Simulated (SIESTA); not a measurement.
**Si: 7 runs along one coordinate**

System: Si (1 atom in the cell).
Method: Kohn-Sham DFT of a periodic cell, LDA, PseudoDojo 0.4 standard, converted to PSML, no spin polarisation (SIESTA 5.4.2).

The 7 runs differ only in the geometry, by an even scaling of the cell at fixed fractional positions. The structure derives from a Materials Project entry.

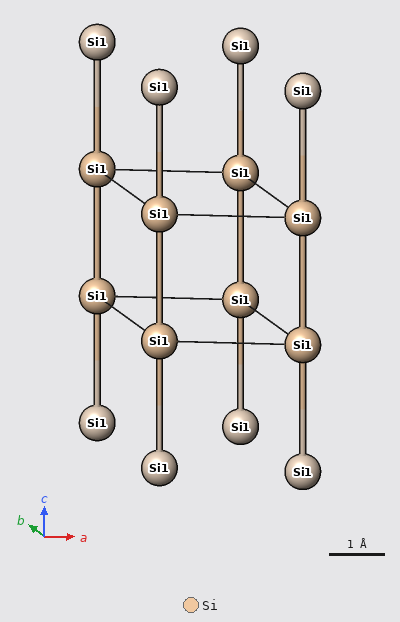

Figure 1. The structure of run 4 (ball-and-stick view of the cell of the calculation, seen at an oblique angle; neighbours outside the cell are drawn fainter; atoms are numbered from 1 in the order of the input). An atom can appear more than once, as a periodic image.

**Input of run 4**
```
SystemName                      Si
SystemLabel                     Si
NumberOfSpecies                 1
NumberOfAtoms                   1
%block ChemicalSpeciesLabel
  1  14 Si
%endblock ChemicalSpeciesLabel

LatticeConstant                 1.0 Ang
%block LatticeVectors
     2.6205428149     0.0000000000     0.0000000000
    -1.3102714075     2.2694566494     0.0000000000
     0.0000000000     0.0000000000     2.4663543900
%endblock LatticeVectors
AtomicCoordinatesFormat         Fractional
%block AtomicCoordinatesAndAtomicSpecies
     0.0000000000     0.0000000000     0.0000000000  1  Si
%endblock AtomicCoordinatesAndAtomicSpecies

%block kgrid.MonkhorstPack
   12   0   0  0.0
    0  12   0  0.0
    0   0  11  0.0
%endblock kgrid.MonkhorstPack
XC.Functional                   LDA
XC.Authors                      PW92
PAO.BasisSize                   DZP
PAO.EnergyShift                 0.003 Ry
Mesh.Cutoff                     500 Ry
OccupationFunction              FD
ElectronicTemperature           0.05 eV
MaxSCFIterations                120
SCF.MustConverge                false
SCF.Mixer.Method                Pulay
SCF.Mixer.Weight                0.25
SCF.Mixer.History               8
SCF.DM.Tolerance                5.0e-05
SCF.H.Tolerance                 1.0e-03 eV
WriteForces                     true
Charge.Mulliken                 end
BandLinesScale                  ReciprocalLatticeVectors
%block BandLines
    1    0.000000   0.000000   0.000000  \Gamma
   10    0.500000   0.000000   0.000000  M
    6    0.333333   0.333333   0.000000  K
   11    0.000000   0.000000   0.000000  \Gamma
    9    0.000000   0.000000   0.500000  A
   10    0.500000   0.000000   0.500000  L
    6    0.333333   0.333333   0.500000  H
   11    0.000000   0.000000   0.500000  A
    1    0.500000   0.000000   0.500000  L
    9    0.500000   0.000000   0.000000  M
    1    0.333333   0.333333   0.000000  K
    9    0.333333   0.333333   0.500000  H
%endblock BandLines
```

Command:
```bash
siesta Si.fdf > Si.out 2>&1
```

Lattice vectors (Å) and fractional positions of run 4:
```
   2.620543    0.000000    0.000000
  -1.310271    2.269457    0.000000
   0.000000    0.000000    2.466354
Si  0.000000  0.000000  0.000000
```

Run 3 has the same physical settings and fractional positions; its lattice vectors (Å) are:
```
   2.602955    0.000000    0.000000
  -1.301477    2.254225    0.000000
   0.000000    0.000000    2.449801
```

**Results, with one run withheld**

```csv
run,volume per atom (Å³),"free energy per atom, from the lowest run given (meV)",pressure (GPa)
1,13.788,17.68,7.38
2,14.081,6.90,4.46
3,14.375,?,?
4,14.668,0.00,−0.47
5,14.961,2.81,−2.55
6,15.255,9.23,−4.39
7,15.548,18.80,−6.02
```

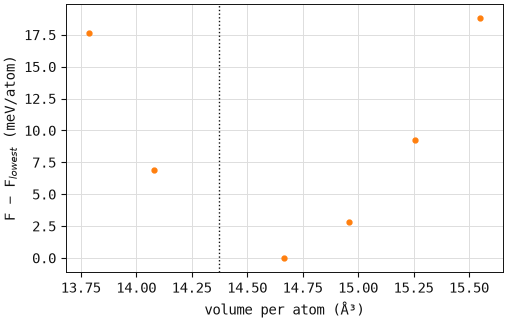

Figure 2. Free energy per atom of the runs given; the dotted line marks run 3.

Estimate the energy of run 3 from the others.

A cubic polynomial in V^(−2/3) (the Birch–Murnaghan form), fitted to the 6 runs given, misses them by at most 0.01 meV per atom. With x = V^(−2/3) − 0.16668 Å⁻², it reads F = 0.094645 − 570.34 x + 4.0768e+05 x² + 1.0053e+06 x³ (meV per atom). At run 3 it gives 1.18 meV per atom, and the run itself gives 1.20. The slope of the fit gives a pressure −dF/dV of 1.83 GPa there, and the run prints 1.84 GPa. The fit has its minimum at 14.603 Å³ per atom, where V d²F/dV² gives 112 GPa. Cell shape and fractional positions are held, so this is the stiffness under even scaling; the relaxed bulk modulus wasn't computed.

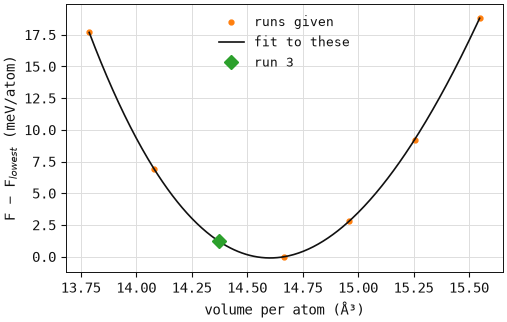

Figure 3. The fit and the withheld run.

**Some lines of the output (run 3)**
```
[...]
outcell: Cell volume (Ang**3)        :     14.3746
stepf: Fermi-Dirac step function
siesta: Etot    =      -115.652515
siesta: FreeEng =      -115.655718
        iscf     Eharris(eV)        E_KS(eV)     FreeEng(eV)     dDmax    Ef(eV) dHmax(eV)
siesta: E_KS(eV) =             -115.6545
siesta: E_KS - E_eggbox =      -115.6545
siesta: Etot    =      -115.654455
siesta: FreeEng =      -115.657575
siesta:         Fermi =      -5.901880
siesta: Cell volume =         14.374565 Ang**3
    Orbital volume contribution        =           1.137899 eV
```

Notes: Points of doubt noted for this run: mulliken charges mean little with such far-reaching orbitals. With a small basis of atomic orbitals these values can differ much from converged plane-wave results.

Wall times: LDA single point (6 runs), 17 to 22 s each; LDA band structure, 22 s. They ran on one thread of Arm Neoverse V2. Launch command of the longest: `siesta < Si.fdf > Si.out 2>&1`. Each time covers all that its run computed. The hosts were shared, so the times are rough.
